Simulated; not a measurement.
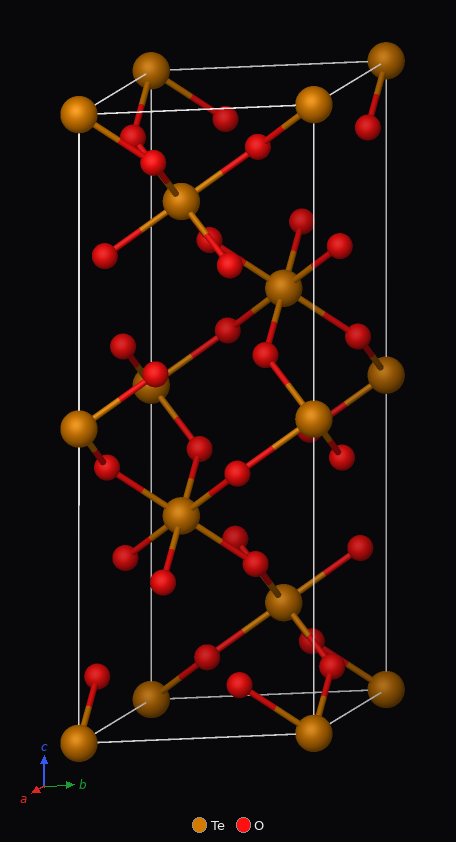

The crystal in a ball-and-stick representation, seen slightly off an axis. One conventional unit cell is framed, with atoms on its boundary repeated.

A stick is drawn for O–Te up to 2.37 Å (cut-off distances).

The composition is TeO$_{3}$.

**What are the neighbours of O?**

Each O has two Te in a bent arrangement.

**To which atoms is each Te bonded?**

Six O in an octahedral arrangement.

**Is the bonded network molecular, chain-like, layered or three-dimensional?**

The bonds build a three-dimensional framework.

Provenance: a structure as deposited in the Crystallography Open Database. Earlier steps of the study may have refined or changed the cell and positions. An electronic-structure calculation with the program was run on it.

At this level of theory the cell isn't at rest (compressed, at 11 GPa), so its distances can differ from those at equilibrium, the more so the softer the solid.

Cost: the PBE single point behind this (8 atoms in its input) took 1.6 s (wall time) on 4 threads of Arm Neoverse V2. Command: `dft run input.yaml --threads 4 --pin off --max-ram 5120MiB --backend cpu --events-out ev --progress --plain --runs-dir out`. The host was shared with other jobs. The program was a development build.
